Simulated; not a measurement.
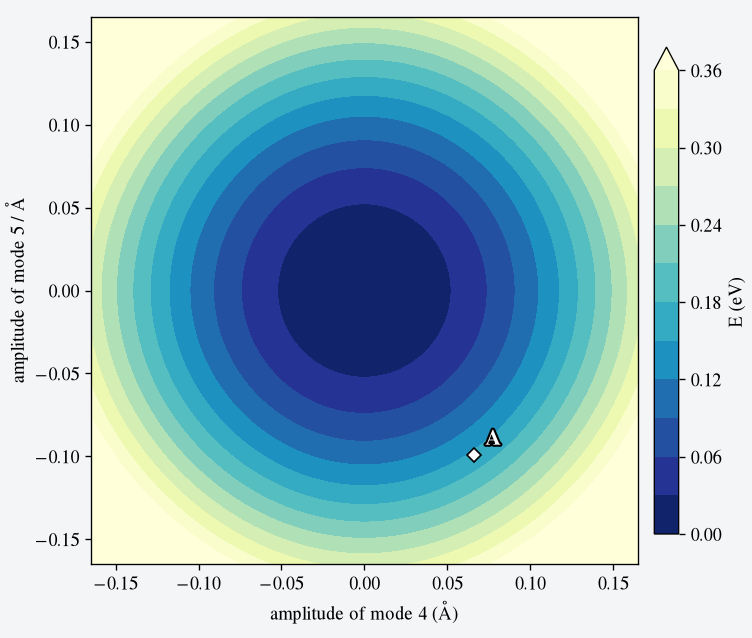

GaP (F-43m, No. 216; 2 atoms in the cell). 
- The energy is mapped over two normal modes frozen in (zone-centre modes of the 2-atom cell of this scan).
- First axis: amplitude of mode 4 (365 cm⁻¹), largest displacement. Second axis: amplitude of mode 5 (365 cm⁻¹), largest displacement.
- Nothing is relaxed (the cell and all other modes fixed).
- The scan uses an 11 × 11 grid; 21 points were computed and 100 follow by symmetry.
- Points are written as (first, second).
- Energies: eV per cell, counted from the lowest grid point.
- Theory: DFT LDA, scalar-relativistic, plane waves, PAW. Settings: cutoff 420 eV, k-mesh 10×10×10, gaussian smearing 0.05 eV, no spin polarisation.

The picture shows filled contours, one colour for all values above the top of the scale, the point A. Between grid points the surface is interpolated.

Question: Which way does the force act at A, and how strong is it?

Answer: A, at (0.066 Å, −0.099 Å), is not a stationary point. The computed force is 1.5 eV for each Å towards smaller values of the first coordinate and 2.2 eV for each Å towards larger values of the second coordinate.

PAW datasets: the set soft_1.

Run time: the run behind this (2 atoms in its input) took 7.2 min of wall time on one thread of Intel Xeon Platinum 8259CL (Skylake/Cascade Lake). Command: `dft run input.yaml --threads 1 --pin off --max-ram 2048MiB --backend cpu --events-out ev --progress --plain --runs-dir out`. The host was shared, and the program was a development build.
